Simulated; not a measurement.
**Single-point calculation, with input and output: Ge₄₈N (charge −1) (part 2 of 2)**

Continued. System: Ge₄₈N (defect cell, 49 atoms in the cell, total charge −1). Method: DFT PBE, scalar-relativistic, plane waves, PAW, spin-polarised; cutoff 420 eV, 2×2×2 k-mesh, Gaussian smearing of 0.05 eV, collinear spins. The structure derives from a Materials Project entry.

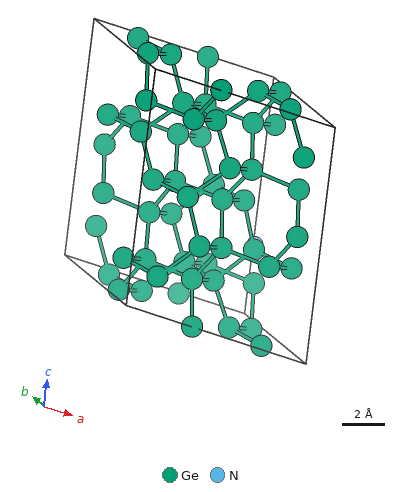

Figure 1. The structure (ball-and-stick view of the cell of the calculation, seen slightly off an axis). An atom can appear more than once, as a periodic image.

What the program printed, continued:
```
--- Per-component energies (eV) ---
  E_band       = -7176.066951
  E_kinetic    = 5498.629759
  E_local      = -119156.350931  (includes V_loc(G=0)·N_el)
  E_nonlocal   = 20140.780236
  E_hartree    = 52286.307310
  E_xc         = -3700.398074
  E_vxc        = -3194.577906  (∫ρ·V_xc dr)
  E_paw        = -97079.851187  (= ΣΔE_a)
  E_vpaw       = -15037.169428  (= ΣTr[D̂ρ^β])
  E_aug_tail   = 0.016901  (compensation charges beyond the density's cutoff)
  E_ewald      = -64519.696087
  E_smearing   = -0.009252  (= −TS)
  E_closure    = 0.000000  (closes the sum)
  E_deformation_potential = -14.133372  (in the stress; not in F)
  Σ components = -206530.571325   (vs F -206530.571325, Δ=0.00e0)
--- Forces (eV/Å), atoms counted from 1 ---
  atom   1  Ge     0.03661712    -0.02241137    -0.01838962
  atom   2  Ge     0.02638390     0.02233095     0.03499785
  atom   3  Ge    -0.00196257     0.01000049     0.01697189
  atom   4  Ge    -0.03164486     0.02775685     0.00717327
  atom   5  Ge     0.01561171    -0.00751055    -0.02451598
  atom   6  Ge     0.24510283    -0.13615146     0.37313795
  atom   7  Ge    -0.03949032     0.01645899     0.00828379
  atom   8  Ge    -0.01006700    -0.00111723     0.02490239
  atom   9  Ge     0.03848976    -0.01893076    -0.01209168
  atom  10  Ge    -0.00705683    -0.03167403     0.03823105
  atom  11  Ge     0.00031555     0.00576251    -0.01683783
  atom  12  Ge    -0.00634804    -0.00426014    -0.01605064
  atom  13  Ge     0.00115434     0.00874718    -0.01301321
  atom  14  Ge     0.00384762     0.00481144    -0.01898703
  atom  15  Ge    -0.02014782    -0.09685891    -0.00822581
  atom  16  Ge    -0.04925331     0.14790786     0.05256860
  atom  17  Ge    -0.01034782     0.00506737     0.00828031
  atom  18  Ge     0.02342679    -0.01618936     0.03432409
  atom  19  Ge    -0.15709366    -0.03857680     0.04971942
  atom  20  Ge     0.07519177     0.06321919    -0.00500557
  atom  21  Ge    -0.00539820    -0.00392121    -0.00988204
  atom  22  Ge     0.00096443    -0.00731884    -0.01634922
  atom  23  Ge    -0.01247724     0.01237724    -0.02255148
  atom  24  Ge    -0.01704638     0.00426592    -0.02004900
  atom  25  Ge     0.02571026     0.02158465    -0.03510131
  atom  26  Ge     0.03381844    -0.02344545     0.01691832
  atom  27  Ge    -0.03268488     0.02721100    -0.00733878
  atom  28  Ge    -0.00161617     0.01015375    -0.01662151
  atom  29  Ge     0.23773486    -0.13334011    -0.37011880
  atom  30  Ge     0.01483021    -0.00697957     0.02518602
  atom  31  Ge    -0.01024509    -0.00120132    -0.02506226
  atom  32  Ge    -0.03959768     0.01696777    -0.00888086
  atom  33  Ge    -0.00765742    -0.03338199    -0.03869342
  atom  34  Ge     0.03876511    -0.01829514     0.01183988
  atom  35  Ge    -0.00653482    -0.00422264     0.01557470
  atom  36  Ge     0.00054424     0.00563561     0.01620388
  atom  37  Ge     0.00088308     0.00894836     0.01348603
  atom  38  Ge     0.00382456     0.00514791     0.02010197
  atom  39  Ge    -0.01975972    -0.09595532     0.00826439
  atom  40  Ge    -0.05229929     0.14675463    -0.05254442
  atom  41  Ge    -0.01276671     0.00682113    -0.00829985
  atom  42  Ge     0.02173060    -0.01522094    -0.03182289
  atom  43  Ge    -0.15557774    -0.03666945    -0.05095550
  atom  44  Ge     0.07487521     0.06326147     0.00578444
  atom  45  Ge    -0.00558335    -0.00397252     0.00988463
  atom  46  Ge     0.00106934    -0.00799749     0.01754528
  atom  47  Ge    -0.01319807     0.01157641     0.02293508
  atom  48  Ge    -0.01662651     0.00558906     0.02078450
  atom  49  N     -0.17837647     0.10722475    -0.00571213
  max |Σ_I F_I| component: 3.38e-5 eV/Å
--- Band table (eV; the first three rows and the last of 16) ---
  k-point 0 ↑: bands = ["-16.3918", "-16.3917", "-16.3902", "-16.3809", "-16.3761", "-16.3724", "-16.3722", "-16.3712", "-16.3710", "-16.3686", ... 199 levels left out ..., "-15.9683", "-15.9664", "-15.9630", "-15.9580", "-15.9557", "-15.9544", "-15.9542", "-15.9501", "-15.9433", "-15.9427", "-15.9416", "-15.9367", "-15.9351", "-15.9229", "-15.9178", "-15.9067", "-15.9052", "-15.9006", "-15.8982", "-15.8899", "-15.8895", "-15.8683", "-15.8216", "-15.7855", "-15.7674", "-15.7621", "-15.7614", "-15.7598", "-15.7517",
      "-15.7515", "-15.7415", "-6.0198", "-4.1800", "-3.3939", "-3.2730", "-2.7759", "-2.6957", "-2.6954", "-2.6846", "-2.6753", "-2.6607", "-2.6435", "-2.4011", "-2.2148", "-2.0393", "-1.6988", "-1.6580", "-1.6456", "-1.5265", "-1.3659", "-1.3603", "-1.3598", "-1.3455", "-1.2718", "-0.7398", "-0.3995", "-0.1925", "0.3379", "0.6021", "0.6415", "0.6651", "0.7254", "0.7791", "0.8651", "0.9487", "0.9619", "1.0034", "1.7110", "1.7904",
      "2.1516", "2.3893", "2.3920", "2.4107", "2.4120", "2.4164", "2.4644", "2.9486", "3.5316", "3.5565", "3.7526", "4.0398", "4.0803", "4.1088", "4.2809", "4.7539", "4.9814", "5.0119", "5.0607", "5.0958", "5.2616", "5.3015", "5.3366", "5.3883", "5.4200", "5.6009", "5.6961", "5.7647", "5.7683", "5.7991", "5.8128", "5.8160", "5.8647", "5.8653", "5.8743", "5.9018", "5.9258", "5.9316", "5.9449", "5.9590",
      "5.9761", "5.9815", "6.0338", "6.0423", "6.0646", "6.1267", "6.1270", "6.1552", "6.7952", "6.8349", "6.9096", "7.0288", "7.0369", "7.0389", "7.1032", "7.2277", "7.4271", "8.2386", "8.4208", "8.4684", "8.6071", "8.6580", "8.6635", "9.0321", "9.0936", "9.2527", "9.2675", "9.2744", "10.1201", "10.1393", "10.2081", "10.5002", "10.6527", "10.6588", "10.6877", "10.6898", "10.7398", "10.7475", "10.7632", "10.7668",
      "10.7944", "10.8054", "10.8072", "10.8110", "10.9524", "11.0241", "11.2599", "11.2858", "11.3488", "11.4747", "11.4773", "11.4986", "11.5932", "11.6888", "11.7275", "11.7738", "11.7933", "11.8164", "11.8418", "11.9125", "11.9412", "12.1059", "12.5005", "12.6765", "12.8599", "12.9387", "12.9591", "12.9909", "13.0006", "13.0305", "13.0339", "13.0502", "13.0614", "13.1119", "13.1348", "13.1587", "13.1825", "13.2075", "13.2121", "13.2601",
      "13.3911", "13.4012", "13.4160", "13.5434", "13.6756", "13.7035", "13.9150", "14.0139", "14.0707", "14.1524", "14.2185"]
  k-point 1 ↑: bands = ["-16.3916", "-16.3915", "-16.3899", "-16.3809", "-16.3760", "-16.3724", "-16.3723", "-16.3714", "-16.3713", "-16.3684", ... 199 levels left out ..., "-15.9672", "-15.9659", "-15.9631", "-15.9582", "-15.9558", "-15.9549", "-15.9539", "-15.9496", "-15.9438", "-15.9434", "-15.9416", "-15.9365", "-15.9350", "-15.9224", "-15.9181", "-15.9076", "-15.9044", "-15.9006", "-15.8983", "-15.8899", "-15.8895", "-15.8683", "-15.8216", "-15.7855", "-15.7674", "-15.7621", "-15.7614", "-15.7598", "-15.7517",
      "-15.7515", "-15.7415", "-6.0194", "-4.0643", "-3.8519", "-2.9442", "-2.8874", "-2.8801", "-2.7318", "-2.4098", "-2.3672", "-2.2298", "-2.1289", "-2.1212", "-2.1060", "-2.1039", "-2.0987", "-2.0827", "-2.0431", "-2.0350", "-1.9950", "-1.9501", "-1.1129", "-0.7963", "-0.6509", "-0.3602", "-0.3386", "-0.1930", "0.0574", "0.0576", "0.1515", "0.8753", "1.0248", "1.2009", "1.3666", "1.3737", "1.3881", "1.4026", "1.4078", "1.4617",
      "1.6288", "1.6751", "2.1153", "2.1707", "2.2960", "2.6466", "2.7268", "2.7559", "3.0191", "3.8699", "3.9772", "4.0716", "4.1041", "4.2649", "4.5047", "4.5172", "4.6571", "4.8597", "5.2828", "5.3543", "5.4674", "5.5137", "5.6019", "5.6084", "5.6168", "5.6206", "5.6411", "5.6480", "5.6636", "5.6641", "5.6896", "5.7107", "5.7826", "5.8314", "5.8904", "5.9095", "5.9228", "5.9821", "5.9918", "6.0468",
      "6.0827", "6.1000", "6.1166", "6.1431", "6.1498", "6.2031", "6.2658", "6.3404", "6.4858", "6.5082", "6.5856", "6.7213", "6.7219", "6.7274", "7.2966", "7.3822", "7.7905", "7.8923", "8.1540", "8.2100", "8.5435", "9.5385", "9.6092", "9.6273", "9.6417", "9.6675", "9.6930", "9.7633", "9.7740", "9.8017", "9.8136", "9.8819", "9.8993", "9.9811", "10.0417", "10.0645", "10.3507", "10.4607", "10.4942", "10.6900",
      "10.7299", "10.8099", "10.8408", "11.0308", "11.0806", "11.1885", "11.2313", "11.2410", "11.2542", "11.2886", "11.3223", "11.4714", "11.5996", "11.6794", "11.7820", "11.8547", "11.9276", "11.9607", "11.9834", "11.9965", "12.0623", "12.0754", "12.1525", "12.2402", "12.4698", "12.5260", "12.5576", "12.6144", "12.8823", "12.9919", "13.0059", "13.0706", "13.4665", "13.4875", "13.5698", "13.6501", "13.6810", "13.7005", "13.8201", "13.8369",
      "13.8968", "13.9375", "13.9770", "13.9808", "14.0545", "14.0633", "14.0685", "14.1148", "14.1188", "14.1257", "14.1894"]
  k-point 2 ↑: bands = ["-16.3887", "-16.3885", "-16.3859", "-16.3857", "-16.3807", "-16.3803", "-16.3736", "-16.3732", "-16.3672", "-16.3669", ... 199 levels left out ..., "-15.9673", "-15.9644", "-15.9613", "-15.9602", "-15.9570", "-15.9558", "-15.9539", "-15.9502", "-15.9474", "-15.9417", "-15.9388", "-15.9385", "-15.9371", "-15.9176", "-15.9144", "-15.9098", "-15.9070", "-15.8978", "-15.8939", "-15.8937", "-15.8932", "-15.8669", "-15.8218", "-15.7855", "-15.7674", "-15.7621", "-15.7614", "-15.7598", "-15.7518",
      "-15.7514", "-15.7416", "-6.0162", "-3.8744", "-3.7500", "-3.4191", "-3.2705", "-2.6514", "-2.6386", "-2.6052", "-2.5616", "-2.5309", "-2.4149", "-2.2320", "-2.1284", "-2.1193", "-1.9785", "-1.9117", "-1.6423", "-1.4182", "-1.3347", "-1.3133", "-1.1834", "-1.0619", "-1.0040", "-0.9566", "-0.1817", "0.0307", "0.2560", "0.3067", "0.3680", "0.5155", "0.5831", "0.6216", "0.8550", "1.0952", "1.3038", "1.4601", "1.5982", "1.6815",
      "1.7974", "1.8092", "2.1030", "2.1655", "2.2436", "2.2520", "2.7670", "3.6523", "3.9172", "4.1605", "4.2134", "4.2348", "4.2853", "4.2907", "4.4050", "4.4248", "4.5096", "4.5274", "4.7070", "4.7341", "5.0236", "5.0650", "5.2332", "5.2546", "5.3117", "5.3902", "5.3910", "5.4279", "5.4460", "5.4867", "5.5128", "5.5656", "5.5898", "5.6160", "5.7716", "6.0063", "6.1699", "6.2340", "6.2590", "6.3032",
      "6.4143", "6.4273", "6.4524", "6.4933", "6.5385", "6.5931", "6.6184", "6.6516", "6.6815", "6.7131", "6.8216", "7.0505", "7.0771", "7.2083", "7.3584", "7.3888", "7.5432", "7.5759", "7.7872", "7.8398", "8.5418", "9.1284", "9.2926", "9.3324", "9.4165", "9.5023", "9.6069", "9.9182", "9.9792", "10.0537", "10.0940", "10.1200", "10.1297", "10.1938", "10.2296", "10.2582", "10.3198", "10.4069", "10.5698", "10.6221",
      "10.7077", "10.8319", "10.9517", "11.1992", "11.2581", "11.2914", "11.3037", "11.3498", "11.4193", "11.4402", "11.4662", "11.5442", "11.5750", "11.6095", "11.7933", "11.8896", "11.9482", "11.9717", "12.0156", "12.0501", "12.0718", "12.1091", "12.2154", "12.3053", "12.4086", "12.4464", "12.5021", "12.5318", "12.5716", "12.6077", "12.6688", "12.7744", "12.8078", "12.8742", "12.9171", "12.9632", "13.0791", "13.1011", "13.2455", "13.3013",
      "13.4480", "13.5611", "13.6163", "13.6941", "13.7474", "13.7577", "13.8166", "13.8442", "14.0522", "14.2171", "14.2589"]
  k-point 7 ↓: bands = ["-16.3934", "-16.3899", "-16.3895", "-16.3781", "-16.3777", "-16.3773", "-16.3760", "-16.3747", "-16.3711", "-16.3687", ... 199 levels left out ..., "-15.9669", "-15.9657", "-15.9647", "-15.9603", "-15.9560", "-15.9552", "-15.9542", "-15.9501", "-15.9453", "-15.9448", "-15.9430", "-15.9349", "-15.9339", "-15.9208", "-15.9179", "-15.9074", "-15.9042", "-15.9023", "-15.8986", "-15.8896", "-15.8890", "-15.8676", "-15.8217", "-15.7855", "-15.7673", "-15.7622", "-15.7614", "-15.7596", "-15.7518",
      "-15.7515", "-15.7416", "-6.0135", "-3.5672", "-3.5177", "-3.4154", "-3.4054", "-3.3700", "-3.0664", "-2.7256", "-2.6755", "-2.6642", "-2.4633", "-2.2766", "-2.0457", "-1.7071", "-1.5203", "-1.3755", "-1.3199", "-1.2993", "-1.2667", "-1.1656", "-1.1653", "-1.1570", "-0.8742", "-0.6339", "-0.2265", "-0.1541", "-0.0633", "0.1995", "0.3709", "0.4011", "0.4125", "0.5925", "0.6046", "0.6089", "0.6141", "0.6987", "1.5742", "1.6380",
      "1.8402", "2.2385", "2.4213", "2.4281", "2.7369", "3.3924", "3.7792", "3.9056", "3.9186", "4.0019", "4.0165", "4.0616", "4.0815", "4.0915", "4.0920", "4.1633", "4.2095", "4.2115", "4.2154", "4.2547", "4.6537", "5.0887", "5.1877", "5.2067", "5.2460", "5.3074", "5.4316", "5.4554", "5.6570", "5.7362", "5.7824", "5.8346", "5.8687", "5.8706", "5.8955", "5.9277", "5.9743", "6.0175", "6.0748", "6.0988",
      "6.2874", "6.3556", "6.4663", "6.5458", "6.5990", "6.8892", "6.9600", "6.9618", "6.9862", "6.9952", "7.0053", "7.0369", "7.0785", "7.1263", "7.2721", "7.4385", "7.5058", "7.6563", "7.6954", "7.7941", "8.5661", "8.9942", "9.1005", "9.1270", "9.1739", "9.1981", "9.3527", "9.7355", "9.9477", "10.0518", "10.1591", "10.2003", "10.2177", "10.4921", "10.5597", "10.6246", "10.6966", "10.7457", "10.7568", "10.7804",
      "10.7894", "10.8870", "10.9061", "10.9752", "11.0047", "11.0995", "11.2970", "11.3065", "11.3843", "11.4220", "11.5954", "11.6524", "11.7644", "11.7748", "11.8223", "11.8577", "11.8659", "11.8693", "11.8957", "11.9169", "11.9663", "12.0957", "12.1050", "12.1507", "12.2772", "12.5542", "12.5852", "12.6417", "12.7264", "12.8678", "12.9120", "12.9328", "12.9364", "12.9663", "13.0161", "13.0696", "13.0930", "13.1418", "13.1992", "13.2366",
      "13.3085", "13.3736", "13.3771", "13.4658", "13.5516", "13.6914", "14.0068", "14.0249", "14.1029", "14.1466", "14.1867"]
--- Löwdin populations: 49 sites ---
  site symbol       q [e]    m [muB]
     0     Ge     13.9899    -0.0000
     1     Ge     14.0031    -0.0000
     2     Ge     13.9961    -0.0000
     3     Ge     13.9633     0.0000
     4     Ge     13.9968     0.0000
     5     Ge     13.6316     0.0000
     6     Ge     13.9628     0.0000
     7     Ge     13.9961    -0.0000
     8     Ge     13.9897    -0.0000
     9     Ge     14.0031    -0.0000
    10     Ge     13.9949     0.0000
    11     Ge     13.9949     0.0000
    12     Ge     13.9936    -0.0000
    13     Ge     14.0045     0.0000
    14     Ge     14.0077    -0.0000
    15     Ge     13.9939    -0.0000
    16     Ge     13.9900     0.0000
    17     Ge     14.0365     0.0000
    18     Ge     13.9935    -0.0000
    19     Ge     14.0080    -0.0000
    20     Ge     13.9936    -0.0000
    21     Ge     14.0046     0.0000
    22     Ge     13.9956    -0.0000
    23     Ge     13.9956    -0.0000
    24     Ge     14.0030    -0.0000
    25     Ge     13.9899    -0.0000
    26     Ge     13.9632     0.0000
    27     Ge     13.9961    -0.0000
    28     Ge     13.6316     0.0000
    29     Ge     13.9967     0.0000
    30     Ge     13.9961    -0.0000
    31     Ge     13.9629     0.0000
    32     Ge     14.0031    -0.0000
    33     Ge     13.9897    -0.0000
    34     Ge     13.9949     0.0000
    35     Ge     13.9949     0.0000
    36     Ge     13.9936    -0.0000
    37     Ge     14.0045     0.0000
    38     Ge     14.0078    -0.0000
    39     Ge     13.9940    -0.0000
    40     Ge     13.9901     0.0000
    41     Ge     14.0364     0.0000
    42     Ge     13.9933    -0.0000
    43     Ge     14.0078    -0.0000
    44     Ge     13.9937    -0.0000
    45     Ge     14.0047     0.0000
    46     Ge     13.9956    -0.0000
    47     Ge     13.9956    -0.0000
    48      N      5.8288    -0.0000
  spilling = 0.001611 (of n_electrons = 678.000000)
--- Bader charges: 49 sites ---
  site symbol  charge [e]  shift [e]    m [muB]
     0     Ge     -0.0125     0.0000     0.0000
     1     Ge     -0.0278     0.0000     0.0000
     2     Ge     -0.0206     0.0000     0.0000
     3     Ge      0.0256     0.0001     0.0000
     4     Ge     -0.0192     0.0000     0.0000
     5     Ge      0.5710     0.0058     0.0000
     6     Ge      0.0263     0.0001     0.0000
     7     Ge     -0.0205     0.0000     0.0000
     8     Ge     -0.0122     0.0000     0.0000
     9     Ge     -0.0277     0.0000     0.0000
    10     Ge     -0.0191     0.0000     0.0000
    11     Ge     -0.0191     0.0000     0.0000
    12     Ge     -0.0171     0.0000     0.0000
    13     Ge     -0.0262     0.0000     0.0000
    14     Ge     -0.0283     0.0000     0.0000
    15     Ge     -0.0051     0.0001     0.0000
    16     Ge     -0.0182     0.0000     0.0000
    17     Ge     -0.0350     0.0000     0.0000
    18     Ge     -0.0049     0.0001     0.0000
    19     Ge     -0.0286     0.0000     0.0000
    20     Ge     -0.0171     0.0000     0.0000
    21     Ge     -0.0263     0.0000     0.0000
    22     Ge     -0.0184     0.0000     0.0000
    23     Ge     -0.0185     0.0000     0.0000
    24     Ge     -0.0277     0.0000     0.0000
    25     Ge     -0.0124     0.0000     0.0000
    26     Ge      0.0257     0.0001     0.0000
    27     Ge     -0.0206     0.0000     0.0000
    28     Ge      0.5711     0.0059     0.0000
    29     Ge     -0.0192     0.0000     0.0000
    30     Ge     -0.0206     0.0000     0.0000
    31     Ge      0.0263     0.0001     0.0000
    32     Ge     -0.0277     0.0000     0.0000
    33     Ge     -0.0122     0.0000     0.0000
    34     Ge     -0.0191     0.0000     0.0000
    35     Ge     -0.0191     0.0000     0.0000
    36     Ge     -0.0171     0.0000     0.0000
    37     Ge     -0.0262     0.0000     0.0000
    38     Ge     -0.0285     0.0000     0.0000
    39     Ge     -0.0052     0.0001     0.0000
    40     Ge     -0.0183     0.0000     0.0000
    41     Ge     -0.0349     0.0000     0.0000
    42     Ge     -0.0046     0.0001     0.0000
    43     Ge     -0.0285     0.0000     0.0000
    44     Ge     -0.0172     0.0000     0.0000
    45     Ge     -0.0263     0.0000     0.0000
    46     Ge     -0.0184     0.0000     0.0000
    47     Ge     -0.0185     0.0000     0.0000
    48      N     -1.4016     0.0123    -0.0001
  estimated error of the sums over rays = 3.8e-4 e
```

Summary:

- outcome: converged
- electrons treated: 678
- free energy: −206530.5713 eV
- Fermi energy: 8.628 eV
- gap on the k-point mesh: 0.05 eV
- net moment of the cell: 0.00 μB
- integrated absolute moment: 0.00 μB
- largest force (length of the vector): 0.467 eV/Å
- hardware: 8 threads of Arm Neoverse V2, 24 GiB of memory available, shared host
- wall time: 4.3 min (CPU time 34 min)
- peak memory: 12 GiB

Notes:

Notes on the run: starting moments were lost or changed. The cell is charged and computed with a neutralising background, so its energy and pressure depend on the cell and aren't those of a real crystal.
